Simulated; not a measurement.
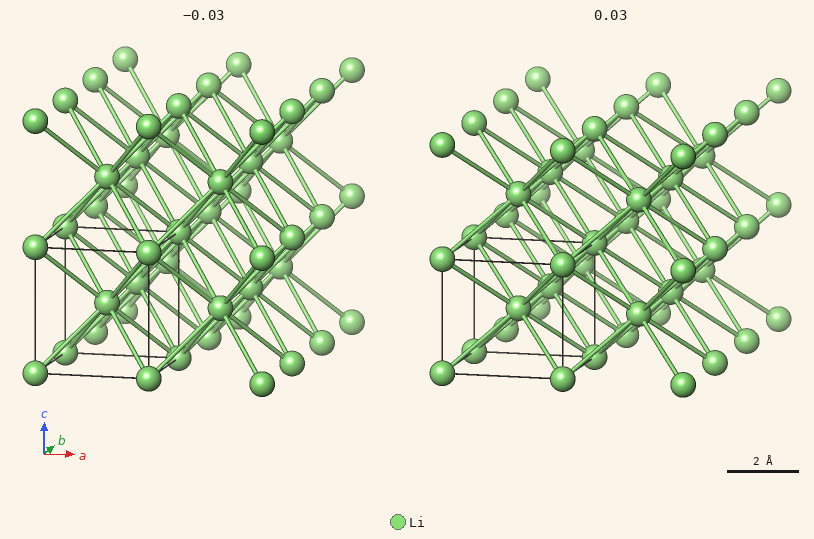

Crystalline Li (set up in Im-3m), under biaxial strain in the a–b plane (c relaxed, atoms fixed by symmetry), with energies (extrapolated to zero smearing) counted from the relaxed crystal, which is the row at zero. The picture shows the first and the last member. A ball-and-stick model of the cell of the calculation, repeated 2 × 3 × 2 with one cell outlined, seen slightly off an axis.

Computed with an electronic-structure code: DFT PBEsol, scalar-relativistic, plane waves, PAW. (plane-wave cutoff 420 eV; k-point mesh 16 × 16 × 16; occupations gaussian; smearing width 0.1 eV; no spin polarisation; force threshold 0.008 eV/Å)

| strain | energy (meV/atom) | a (Å) | c (Å) |
| --- | --- | --- | --- |
| −0.03 | 0.99 | 3.329 | 3.639 |
| −0.02 | 0.61 | 3.363 | 3.547 |
| −0.01 | 0.16 | 3.397 | 3.485 |
| 0.0 | 0.00 | 3.431 | 3.431 |
| 0.01 | ? | ? | ? |
| 0.02 | 0.62 | 3.500 | 3.344 |
| 0.03 | 1.43 | 3.534 | 3.295 |

> Estimate the missing row from the others, and compare with the calculation.

A parabola through three neighbouring rows (0.0, 0.02, 0.03) gives, with Lagrange weights, (0.3333)(0.00) + (1.0000)(0.62) + (−0.3333)(1.43) = 0.14 meV/atom. The calculation gives 0.13 meV/atom (a = 3.466 Å, c = 3.389 Å). The estimate is 0.01 meV/atom too high. From the first member to the last: Li–Li 2.975 → 2.993 Å.

The whole series:

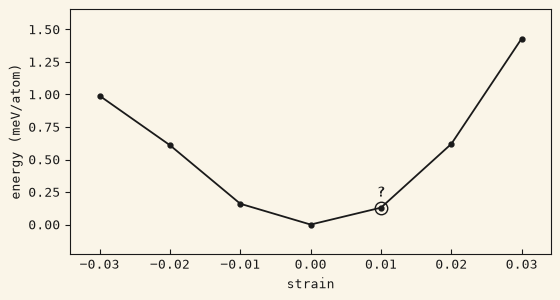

Whether another phase lies lower wasn't checked.

Wall-clock times with 2 atoms in the input, where recorded: PBEsol single point, 1.1 s; PBEsol cell relaxation (6 runs), 12 to 15 s each. They ran on one thread of Intel Xeon 6975P-C (Granite Rapids). Launch command: `dft run input.yaml --threads 1 --pin off --max-ram 2560MiB --backend cpu --events-out ev --progress --plain --runs-dir out`. This isn't a like-for-like benchmark. The hosts were shared, so the times are rough. The program was a development build.
